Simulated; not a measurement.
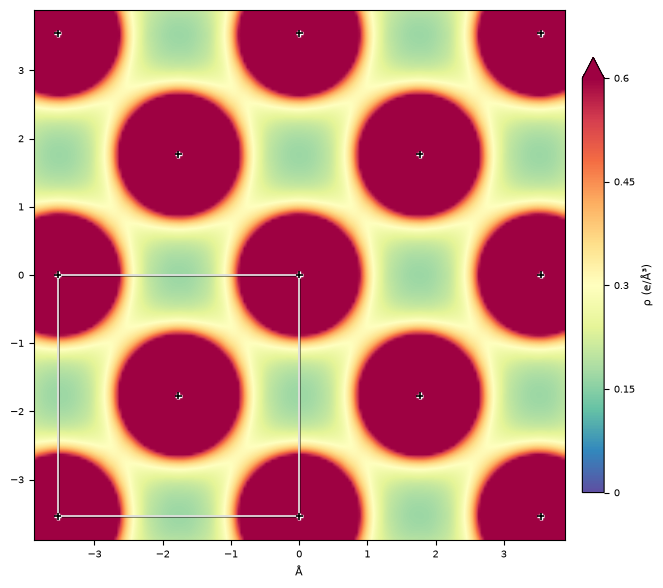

The valence electron density on a plane through atoms (crosses mark nuclei in the plane).

These are results of DFT, PBE, PAW, plane waves, scalar-relativistic, not measurements.

Candidates:
A. Ni, a = 3.54 Å, b = 3.54 Å, c = 3.54 Å, α = 90.00°, β = 90.00°, γ = 90.00°. Space group Fm-3m; computed pressure about −5 GPa in this cell; computed without spin polarisation.
B. ZrCo3B2, a = 4.86 Å, b = 4.86 Å, c = 3.04 Å, α = 90.00°, β = 90.00°, γ = 120.00°. Space group P6/mmm; the program warned that a starting moment wasn't kept; spin-polarised, but the moments vanished.

Question: Which candidate gave the map?

Answer: Candidate A: Ni on the (100) plane of the conventional cell, which holds Ni. Ni–Ni (2.50 Å): ρ is about 0.31 e/Å³ halfway.

Of two timed runs behind this (inputs of 2 to 6 atoms), the shorter needed 6.2 s of wall time and the longer 10 s, on 2 threads of Arm Neoverse V1 or Arm Neoverse V2. The hosts were shared with other jobs. The program was a development build.
